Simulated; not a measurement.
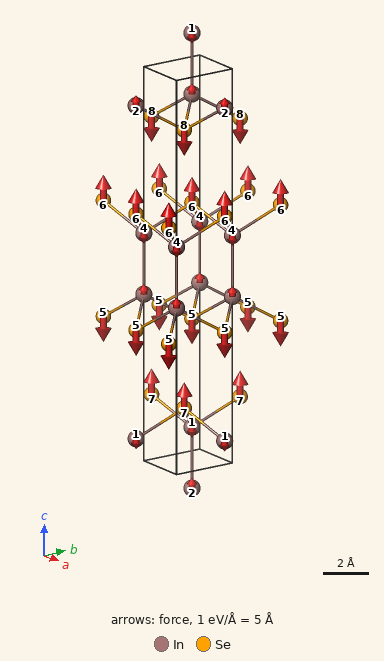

Starting geometry of a crystal of InSe (set up in P-6m2) with the computed forces as red arrows. A ball-and-stick model of the cell of the calculation, seen slightly off an axis.

The run lets cell and atoms move.

Method: Kohn-Sham DFT of a periodic cell, PBE, built-in PAW.

The input:
```yaml
crystal:
  lattice:
    - [4.0473293151, 0.0, 0.0]
    - [-2.0236646576, 3.5050900044, 0.0]
    - [0.0, 0.0, 18.05206491]
  atoms:
    - { symbol: In, position: [0.3333333333, 0.6666666667, 0.07739049] }
    - { symbol: In, position: [0.3333333333, 0.6666666667, 0.92260951] }
    - { symbol: In, position: [0.0, 0.0, 0.42260632] }
    - { symbol: In, position: [0.0, 0.0, 0.57739368] }
    - { symbol: Se, position: [0.3333333333, 0.6666666667, 0.35298428] }
    - { symbol: Se, position: [0.3333333333, 0.6666666667, 0.64701572] }
    - { symbol: Se, position: [0.6666666667, 0.3333333333, 0.14699993] }
    - { symbol: Se, position: [0.6666666667, 0.3333333333, 0.85300007] }
hamiltonian:
  xc: pbe
  pseudopotentials: { kind: paw }
kpoints:
  mp_grid: { grid: [6, 6, 2] }
scf:
  occupations: { method: fermi_dirac, width: 0.05 }
output:
  forces: true
  stress: true
  eigenvalues: true
relax:
  f_tol: 0.01
  max_steps: 40
  cell: { stress_tol: 0.05, p_target: 30.0 }
```

Command:
```bash
dft run input.yaml --threads 4 --pin off --max-ram 11264MiB --backend cpu --events-out ev --progress --plain --runs-dir out
```

Is this structure relaxed? If not, where do the atoms go?

It isn't relaxed: the largest force vector, on Se atoms, is 0.24 eV/Å. The final displacements follow the starting forces only in part (cosine between the two patterns 0.84). The energy rises by 674 meV per atom in 7 accepted moves (9 points after the start). With the target pressure of 30 GPa, the enthalpy E + pV changes by −1492 meV per atom. Largest force component: 0.24 eV/Å at the start, 0.0023 eV/Å at the end. Pressure: 1.43 GPa at the start and 30.01 GPa at the end. The SCF was repeated twice at an unchanged geometry on a basis and grid sized afresh for the cell, which shifted the energy by 1.4 meV per atom at most. The largest moves relative to the cell, 0.50 Å, are those of Se atoms. By element the largest moves are Se 0.50 Å, In 0.10 Å. The volume changes by −36.1 %, with a = b 4.047 → 3.527 Å (−12.9 %), c 18.052 → 15.181 Å (−15.9 %). Near-neighbour distances that change, for instance: Se–Se 4.392 → 2.951 Å, In–In 2.794 → 2.551 Å, In–Se 2.653 → 2.497 Å. Bond angles that change, for instance: In–Se–In 99.4° → 89.5°, Se–In–Se 99.4° → 89.5°, Se–In–Se 99.4° → 89.9°. The space group stays P-6m2 (No. 187). The run took 100 s on 4 threads of Arm Neoverse N1 (shared host), peak memory 0.85 GiB.
